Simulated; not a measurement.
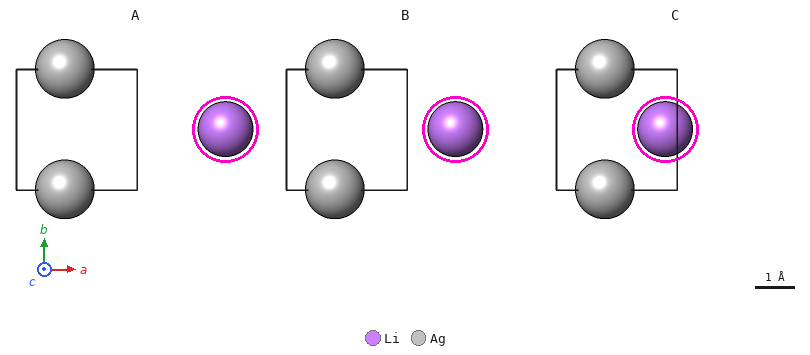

3 geometries from a converged minimum-energy path of a 2-atom cell of LiAg (set up in Pm-3m), shuffled. Style: spheres-only. Shown: the simulation cell (origin moved), along the c axis. The moving atom is ringed, with any periodic copies.

Level of theory: DFT, PBEsol, PAW with the program's default frozen-core files, scalar-relativistic. Settings: plane-wave cutoff 420 eV; k-point mesh 7 × 7 × 7; Fermi-Dirac smearing 0.05 eV; 5 movable images; climbing image.

Which of them lies highest in energy?

B. In order along the path, whose images run from 0 to 6: C (image 0, 0.00 eV), B (image 3, +1.45 eV), A (image 5, +0.31 eV). The Li atom travels furthest, 3.17 Å from end to end, along +a, on a straight line. At the highest image its nearest neighbour (Ag) is 2.24 Å away, against 2.74 Å at the start.

The run behind this (2 atoms in its input) took 68 s of wall time on 4 threads of Arm Neoverse V1, with a peak memory of 0.95 GiB. The host was shared with other jobs. The program was a development build.
